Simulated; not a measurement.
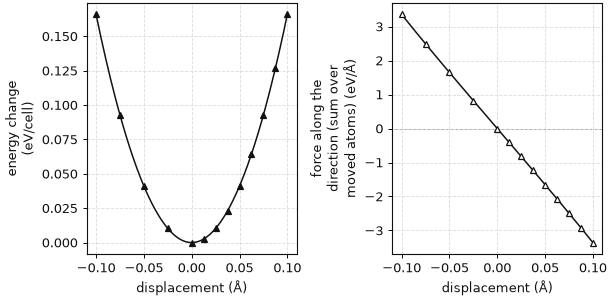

The picture above shows the energy change and force along the direction (sum over moved atoms) against displacement for ZnO, space group P4_2/mnm (No. 136).

Structure:
```
CELL_PARAMETERS angstrom
5.51349 0.00000 0.00000
0.00000 5.51349 0.00000
0.00000 0.00000 3.24250
ATOMIC_POSITIONS crystal
Zn 0.18208 0.18208 0.50000
Zn 0.81792 0.81792 0.50000
Zn 0.68208 0.31792 0.00000
Zn 0.31792 0.68208 0.00000
O 0.81797 0.18203 0.50000
O 0.18203 0.81797 0.50000
O 0.68203 0.68203 0.00000
O 0.31797 0.31797 0.00000
```

How it was computed, with an electronic-structure code: all atoms of one element of a crystal moved along a line, all else fixed, by plane-wave density functional theory with PAW datasets, free energies less that of the undisturbed cell; scalar-relativistic. Level: PBEsol, no spin polarisation.

- wave cutoff: 420 eV
- k mesh: 6×6×8
- occupations: Gaussian
- smearing width: 0.05 eV
- k shift: (0, 0, 0) (mesh steps)
- start: relaxed
- moved element: Zn
- direction: (0.3869, 0.3869, −0.8371) (Cartesian unit vector)

The points at displacement −0.075, −0.025, 0.05 and 0.1 follow from computed ones by symmetry.

Question: Is the starting structure at a minimum along this coordinate?

Answer: Yes: the energy rises on both sides of the starting structure, which is therefore a minimum along this path.

Question: What does the force along the direction (sum over moved atoms) do across the range?

Answer: It falls from 3.36 eV/Å at displacement −0.1000 Å to −3.36 eV/Å at 0.1000 Å, and changes sign near 0.000 Å.

The computed values:

| displacement (Å) | energy change (eV/cell) | force along the direction (sum over moved atoms) (eV/Å) |
| --- | --- | --- |
| −0.1000 | 0.1659 | 3.36 |
| −0.0750 | 0.0928 | 2.49 |
| −0.0500 | 0.0411 | 1.65 |
| −0.0250 | 0.0103 | 0.82 |
| 0.0000 | 0.0000 | 0.00 |
| 0.0125 | 0.0026 | −0.41 |
| 0.0250 | 0.0103 | −0.82 |
| 0.0375 | 0.0231 | −1.23 |
| 0.0500 | 0.0411 | −1.65 |
| 0.0625 | 0.0643 | −2.07 |
| 0.0750 | 0.0928 | −2.49 |
| 0.0875 | 0.1267 | −2.92 |
| 0.1000 | 0.1659 | −3.36 |

Run times: 9 of the runs behind this (PBEsol single point; inputs of 8 atoms) took 9.8 to 28 s of wall time each (median 22 s), on 2 threads of Intel Xeon at 2.7 GHz. Launch command: `dft run input.yaml --threads 2 --pin off --max-ram 5120MiB --backend cpu --events-out ev --progress --plain --runs-dir out`. The hosts were shared, so the times are rough. The program was a development build.
